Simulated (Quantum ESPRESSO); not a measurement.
## Single-point calculation of WSi2

System: WSi2 (I4/mmm, 3 atoms in the cell).
Method: Kohn-Sham DFT of a periodic cell, LDA, GBRV 1.5 LDA, no spin polarisation (Quantum ESPRESSO 7.5).

The structure derives from an entry of the Crystallography Open Database. The volume is scaled by 1.04.

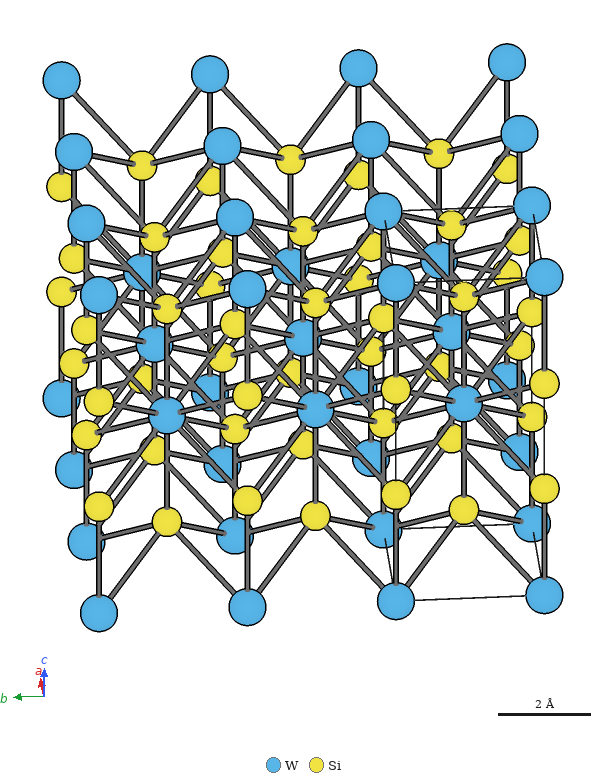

Figure 1. The input geometry (ball-and-stick view of the cell 2 times as large as that of the calculation, set on its symmetry axes, repeated 3 × 3 × 1, seen at an oblique angle). An atom can appear more than once, as a periodic image.

Input
```
&CONTROL
  calculation = 'scf'
  prefix = 'pwscf'
  outdir = './tmp'
  pseudo_dir = './pseudo'
  tstress = .true.
  disk_io = 'nowf'
/
&SYSTEM
  ibrav = 0
  nat = 3
  ntyp = 2
  ecutwfc = 56
  ecutrho = 448
  nbnd = 18
  occupations = 'smearing'
  smearing = 'fd'
  degauss = 0.00367493
/
&ELECTRONS
  conv_thr = 6d-10
  electron_maxstep = 120
  mixing_beta = 0.5
/
ATOMIC_SPECIES
W    183.8400 w_lda_v1.2.uspp.F.UPF
Si    28.0850 si_lda_v1.uspp.F.UPF
CELL_PARAMETERS angstrom
  -1.6280458460    1.6280458460    3.9664684080
   1.6280458460   -1.6280458460    3.9664684080
   1.6280458460    1.6280458460   -3.9664684080
ATOMIC_POSITIONS crystal
W      0.0000000000    0.0000000000    0.0000000000
Si     0.6653000000    0.6653000000    0.0000000000
Si     0.3347000000    0.3347000000    0.0000000000
K_POINTS automatic
12 12 12 0 0 0
```

Hardware: 2 threads of Intel Xeon (Sapphire Rapids), 16 GiB of memory available, shared host.

Launch command:
```bash
OMP_NUM_THREADS=1 mpirun -n 2 pw.x -nk 2 -in pw.in > pw.out
```

The program's output
```
This program is part of the open-source Quantum ESPRESSO suite
     for quantum simulation of materials; please cite
         "P. Giannozzi et al., J. Phys.:Condens. Matter 21 395502 (2009);
         "P. Giannozzi et al., J. Phys.:Condens. Matter 29 465901 (2017);
         "P. Giannozzi et al., J. Chem. Phys. 152 154105 (2020);
          URL
     in publications or presentations arising from this work. More details at

     Message from routine setup:
     using ibrav=0 with symmetry is DISCOURAGED, use correct ibrav instead

     K-points division:     npool     =       2
     Subspace diagonalization in iterative solution of the eigenvalue problem:
     a serial algorithm will be used

     G-vector sticks info
     --------------------
     sticks:   dense  smooth     PW     G-vecs:    dense   smooth      PW
     Sum        2339    1159    421                45603    16199    3493

     Using Slab Decomposition

     bravais-lattice index     =            0
     lattice parameter (alat)  =       8.6668  a.u.
     unit-cell volume          =     283.7879 (a.u.)^3
     number of atoms/cell      =            3
     number of atomic types    =            2
     number of electrons       =        22.00
     number of Kohn-Sham states=           18
     kinetic-energy cutoff     =      56.0000  Ry
     charge density cutoff     =     448.0000  Ry
     scf convergence threshold =      6.0E-10
     mixing beta               =       0.5000
     number of iterations used =            8  plain     mixing
     Exchange-correlation= SLA  PZ   NOGX NOGC
                           (   1   1   0   0   0   0   0)

     celldm(1)=   8.666808  celldm(2)=   0.000000  celldm(3)=   0.000000
     celldm(4)=   0.000000  celldm(5)=   0.000000  celldm(6)=   0.000000

     crystal axes: (cart. coord. in units of alat)
               a(1) = (  -0.354982   0.354982   0.864856 )
               a(2) = (   0.354982  -0.354982   0.864856 )
               a(3) = (   0.354982   0.354982  -0.864856 )

     reciprocal axes: (cart. coord. in units 2 pi/alat)
               b(1) = ( -0.000000  1.408522  0.578131 )
               b(2) = (  1.408522 -0.000000  0.578131 )
               b(3) = (  1.408522  1.408522  0.000000 )

     PseudoPot. # 1 for W  read from file:
     w_lda_v1.2.uspp.F.UPF
     Pseudo is Ultrasoft + core correction, Zval = 14.0
     Generated by new atomic code, or converted to UPF format
     Using radial grid of  923 points,  8 beta functions with:
                l(1) =   0
                l(2) =   0
                l(3) =   0
                l(4) =   1
                l(5) =   1
                l(6) =   2
                l(7) =   2
                l(8) =   3
     Q(r) pseudized with  6 coefficients,  rinner =    1.350   1.350   1.350
                                                       1.350   1.350   1.350
                                                       1.350

     PseudoPot. # 2 for Si read from file:
     si_lda_v1.uspp.F.UPF
     Pseudo is Ultrasoft + core correction, Zval =  4.0
     Generated by new atomic code, or converted to UPF format
     Using radial grid of  899 points,  6 beta functions with:
                l(1) =   0
                l(2) =   0
                l(3) =   1
                l(4) =   1
                l(5) =   2
                l(6) =   2
     Q(r) pseudized with  8 coefficients,  rinner =    0.900   0.900   0.900
                                                       0.900   0.900

     atomic species   valence    mass     pseudopotential
     W                14.00   183.84000     W ( 1.00)
     Si                4.00    28.08500     Si( 1.00)

     16 Sym. Ops., with inversion, found

   Cartesian axes

     site n.     atom                  positions (alat units)
         1        W      tau(   1) = (   0.0000000   0.0000000   0.0000000  )
         2        Si     tau(   2) = (  -0.0000000  -0.0000000   1.1507771  )
         3        Si     tau(   3) = (  -0.0000000  -0.0000000   0.5789345  )

     number of k points=   163  Fermi-Dirac smearing, width (Ry)=  0.0037

     Number of k-points >= 100: set verbosity='high' to print them.

     Dense  grid:    45603 G-vectors     FFT dimensions: (  60,  60,  60)

     Smooth grid:    16199 G-vectors     FFT dimensions: (  45,  45,  45)

     Initial potential from superposition of free atoms

     starting charge      21.8985, renormalised to      22.0000

     negative rho (up, down):  6.027E-02 0.000E+00
     Starting wfcs are   21 randomized atomic wfcs

     Self-consistent Calculation

     iteration #  1     ecut=    56.00 Ry     beta= 0.50
     Davidson diagonalization with overlap
     ethr =  1.00E-02,  avg # of iterations =  4.3

     Threshold (ethr) on eigenvalues was too large:
     Diagonalizing with lowered threshold

     Davidson diagonalization with overlap
     ethr =  2.06E-04,  avg # of iterations =  2.9

     negative rho (up, down):  6.240E-02 0.000E+00

     total energy              =    -178.58105813 Ry
     estimated scf accuracy    <       0.04741414 Ry

     iteration #  2     ecut=    56.00 Ry     beta= 0.50
     Davidson diagonalization with overlap
     ethr =  2.16E-04,  avg # of iterations =  1.9

     negative rho (up, down):  6.412E-02 0.000E+00

     total energy              =    -178.58228545 Ry
     estimated scf accuracy    <       0.01153032 Ry

     iteration #  3     ecut=    56.00 Ry     beta= 0.50
     Davidson diagonalization with overlap
     ethr =  5.24E-05,  avg # of iterations =  2.2

     negative rho (up, down):  6.515E-02 0.000E+00

     total energy              =    -178.58384112 Ry
     estimated scf accuracy    <       0.00533991 Ry

     iteration #  4     ecut=    56.00 Ry     beta= 0.50
     Davidson diagonalization with overlap
     ethr =  2.43E-05,  avg # of iterations =  1.7

     negative rho (up, down):  6.549E-02 0.000E+00

     total energy              =    -178.58465848 Ry
     estimated scf accuracy    <       0.00008044 Ry

     iteration #  5     ecut=    56.00 Ry     beta= 0.50
     Davidson diagonalization with overlap
     ethr =  3.66E-07,  avg # of iterations =  4.1

     negative rho (up, down):  6.534E-02 0.000E+00

     total energy              =    -178.58468796 Ry
     estimated scf accuracy    <       0.00000719 Ry

     iteration #  6     ecut=    56.00 Ry     beta= 0.50
     Davidson diagonalization with overlap
     ethr =  3.27E-08,  avg # of iterations =  2.3

     negative rho (up, down):  6.530E-02 0.000E+00

     total energy              =    -178.58468888 Ry
     estimated scf accuracy    <       0.00000019 Ry

     iteration #  7     ecut=    56.00 Ry     beta= 0.50
     Davidson diagonalization with overlap
     ethr =  8.55E-10,  avg # of iterations =  3.4

     negative rho (up, down):  6.528E-02 0.000E+00

     total energy              =    -178.58468894 Ry
     estimated scf accuracy    <          8.8E-09 Ry

     iteration #  8     ecut=    56.00 Ry     beta= 0.50
     Davidson diagonalization with overlap
     ethr =  4.01E-11,  avg # of iterations =  2.3

     negative rho (up, down):  6.528E-02 0.000E+00

     End of self-consistent calculation

     Number of k-points >= 100: set verbosity='high' to print the bands.

     the Fermi energy is    15.7133 ev

!    total energy              =    -178.58468894 Ry
     estimated scf accuracy    <          2.6E-10 Ry
     smearing contrib. (-TS)   =      -0.00015695 Ry
     internal energy E=F+TS    =    -178.58453199 Ry

     The total energy is F=E-TS. E is the sum of the following terms:
     one-electron contribution =     -32.71403391 Ry
     hartree contribution      =      27.71188016 Ry
     xc contribution           =     -49.93237629 Ry
     ewald contribution        =    -123.65000195 Ry

     convergence has been achieved in   8 iterations

     Computing stress (Cartesian axis) and pressure

     negative rho (up, down):  6.528E-02 0.000E+00
          total   stress  (Ry/bohr**3)                   (kbar)     P=     -133.74
  -0.00088417  -0.00000000  -0.00000000         -130.07       -0.00       -0.00
  -0.00000000  -0.00088417  -0.00000000           -0.00     -130.07       -0.00
  -0.00000000  -0.00000000  -0.00095912           -0.00       -0.00     -141.09

=------------------------------------------------------------------------------=
   JOB DONE.
=------------------------------------------------------------------------------=
```

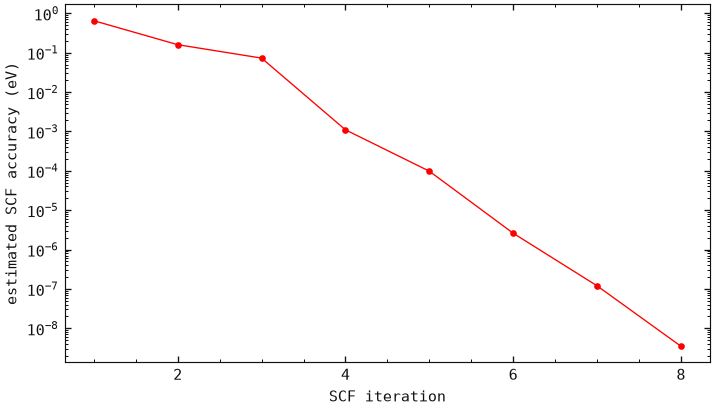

Figure 2. Convergence of the self-consistent field: estimated SCF accuracy against the iteration. The field takes 8 iterations in all.

Summary

```tsv
quantity	value
outcome	converged
space group (tolerance 0.01 Å)	I4/mmm (139)
electrons treated	22
free energy	−2429.7685 eV
Fermi energy	15.713 eV
gap on the k-point mesh	none (metallic)
pressure	−13.37 GPa
wall time	65 s (CPU time 2.2 min)
peak memory	0.54 GiB
```

Notes

Notes on the run: negative rho. Spin–orbit coupling is left out, which matters for W. The cell is under a tension of 13.4 GPa at this level, so it is not at its volume of zero pressure.
